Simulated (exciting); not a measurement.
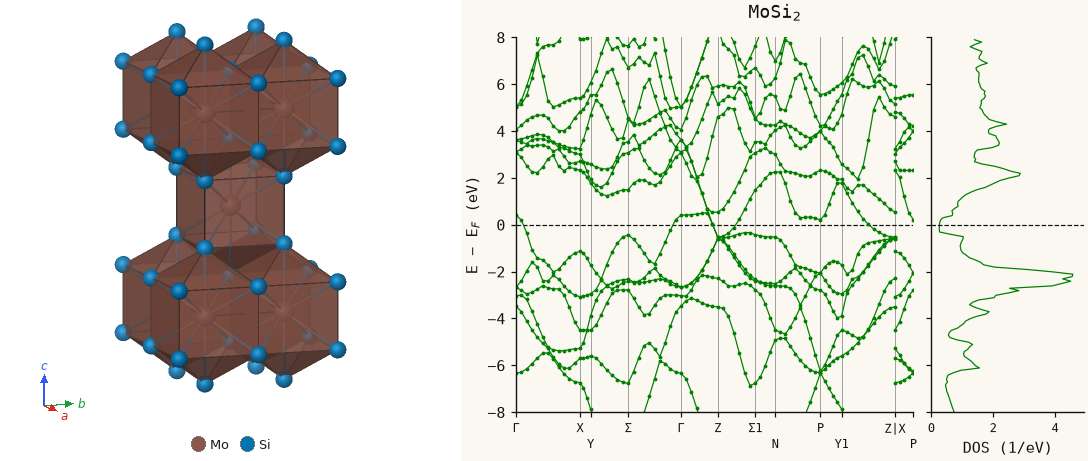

Band structure and density of states, beside the structure. Energies are counted from the Fermi level.

System: MoSi₂, space group I4/mmm, 3 atoms in the primitive cell; a = 3.200 Å, c = 7.861 Å (tetragonal axes).

Computed with exciting sodium: PBE, all-electron LAPW+lo, shipped species files, valence relativity iora*, no spin polarisation, no spin-orbit coupling, 12×12×12 k mesh, Fermi-Dirac smearing of 0.05 eV.

> Does this material conduct, going by its bands?

A metal: 2 bands cross the Fermi level along this path.

> What is the density of states at the Fermi level?

The density of states at the Fermi level is about 0.27 per eV and cell (mean within 0.25 eV), or 0.089 per atom.

> On which lines of the path do bands cross the Fermi level?

Bands cross the Fermi level on Γ–X, Σ–Γ, Γ–Z, Z–Σ1 and Y1–Z, and not on X–Y, Y–Σ, Σ1–N, N–P, P–Y1 and X–P.

> Which levels at Z lie nearest to the Fermi level?

At Z the nearest levels lie 0.53 eV below and 0.54 eV above the Fermi level.

Bands are joined in order of energy, so crossings between the computed points show as kinks or gaps. In reduced coordinates of the cell that was run, X is (−0.5, 0.5, 0), Y is (−0.5, 0.5, −0.083), Σ is (−0.291, 0.291, −0.291), Z is (0.5, 0.5, −0.5), Σ1 is (0.291, 0.709, −0.709), N is (0, 0.5, −0.5), P is (−0.25, 0.75, −0.25) and Y1 is (0.083, 0.917, −0.5).

Timing: the PBE band structure behind this (3 atoms in its input) took 9.8 min of wall time on one thread of Arm Neoverse N1. Launch command: `OMP_NUM_THREADS=1 exciting_smp`. The host was shared with other jobs.
